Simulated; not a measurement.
# Run report: NbIr, elastic-constant calculation

- system: NbIr (2 atoms in the cell)
- method: DFT, PBEsol, all-electron LAPW, scalar-relativistic; elastic constants from stresses of strained cells

The structure derives from an entry of the Crystallography Open Database. It belongs to a series of runs on one base structure; here: at 2 GPa.

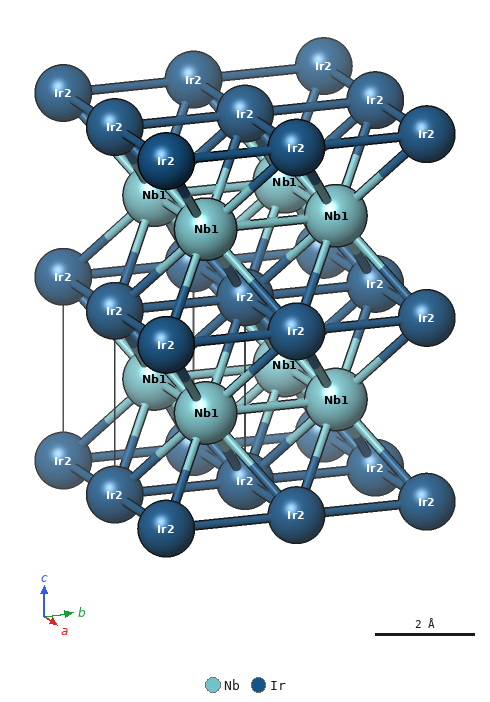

Fig. 1: The structure (ball-and-stick view of the cell of the calculation, repeated 2 × 2 × 2, seen slightly off an axis; atoms are numbered from 1 in the order of the input).

The input:
```yaml
crystal:
  lattice:
    - [2.83293696926, 0.0, 0.0]
    - [0.0, 2.83293696926, 0.0]
    - [0.0, 0.0, 3.85134882961]
  atoms:
    - { symbol: Nb, position: [0.5, 0.5, 0.5] }
    - { symbol: Ir, position: [0.0, 0.0, 0.0] }
kpoints:
  mp_grid: { grid: [16, 16, 12] }
scf:
  occupations: { method: fermi_dirac, width: 0.1 }
hamiltonian:
  xc: pbesol
  pseudopotentials: { kind: all_electron, lapw: { basis_error: 0.0005 } }
elastic:
  mode: relaxed_ion
  stencil: four_point
  amplitude: 0.005
```

Launched with:
```bash
dft run input.yaml --threads 1 --pin off --max-ram 2560MiB --backend cpu --events-out ev --progress --plain --runs-dir out
```

The program's output:
```
LAPW: plane waves up to 8.808 Å⁻¹, error target 5.0e-4 eV per atom; small_component_spin mean_spin; Nb in spheres of 1.321 Å, 31 of its electrons in bands, Dirac shells []; Ir in spheres of 1.374 Å, 41 of its electrons in bands, Dirac shells [] (how accurate: hamiltonian.pseudopotentials.lapw.basis_error, Limitations)
Engine: dft, x86_64-unknown-linux-gnu
Pseudopotentials: kind: all_electron
Pseudopotential: Nb, LAPW, valence charge 31, lapw/all_electron/scalar/gaussian/Nb, Koelling and Harmon's equation, gaussian nucleus
Pseudopotential: Ir, LAPW, valence charge 41, lapw/all_electron/scalar/gaussian/Ir, Koelling and Harmon's equation, gaussian nucleus
Functional definition: PBEsol
  exchange = pbesol_x
  correlation = pbesol_c
Error: memory limit exceeded: the `scf loop` phase of `strained cell` needs 3.43 GiB against the run's memory maximum of 2.50 GiB; largest carriers: full-potential basis 1.44 GiB, full-potential states 1.16 GiB, wavefunctions 0.47 GiB, unmodelled-tail allowance 0.28 GiB, density mixer 0.03 GiB; a smaller basis.ecutwfc or, where none is typed, a larger hamiltonian.pseudopotentials.lapw.basis_error lowers the `full-potential` rows, and so do fewer k-points and bands; a later phase of this entry needs more than this one; wavefunction blocks cannot be spilled: a `elastic` calculation is not among those that spill (`scf`, `evaluate`, and `md` and `relax` at a fixed cell)
with nothing else changed it takes a maximum of at least 3.44 GiB, with nothing to spare, and 3.78 GiB leaves up to a tenth: --max-ram 3.78GiB where that set the maximum, else more of the term that did, and with no share typed, where 3.78 GiB is over 0.88 of the host's memory or its container's limit, a share of 0.88 or more that holds the maximum too (--max-ram-frac F), where one does; The budget is ten elevenths of this run's memory maximum, which was set by `override`, `--max-ram`. Only more of that lifts it, as far as the next of its terms, where there is one: `probe`, the memory found free on the host or within its container's limit (plus what this process already holds); `hard-limit-fraction`, `--max-ram-frac`'s share of the host's memory or its container's limit, at most the whole. Or run on fewer --threads (every phase holds memory for each worker), or reduce the deck (k-points, bands, cutoff, basis.xc_grid; a resume cannot: its deck is fixed); --dry-run prints the memory plan (there is none under scf.eigensolver.kind: dense, nor of a phonons: deck that is refused for the q-mesh of its integrals; under relax.cell it leaves out what runs after the relaxation; the manual's page Python interface lists what else it leaves out, under The engine at run.memory_plan())
```

Outcome:

| quantity | value |
| --- | --- |
| outcome | refused by the program |
| space group (tolerance 0.01 Å) | P4/mmm (123) |
| hardware | 1 thread of Intel Xeon (Emerald Rapids), 192 GiB of memory available, shared host |

Diagnosis:

The program refused the input: “memory limit exceeded: the `scf loop` phase of `strained cell` needs 3.43 GiB against the run's memory maximum of 2.50 GiB; largest carriers: full-potential basis 1.44 GiB, full-potential states 1.16 GiB, wavefunctions 0.47 GiB, unmodelled-tail allowance 0.28 GiB, density mixer 0.03 GiB …”

Run time: the PBEsol elastic-constant run behind this (2 atoms in its input) lasted 3.9 s of wall time on one thread of Intel Xeon Platinum 8559C (Emerald Rapids). The machine was shared, and the program was a development build.
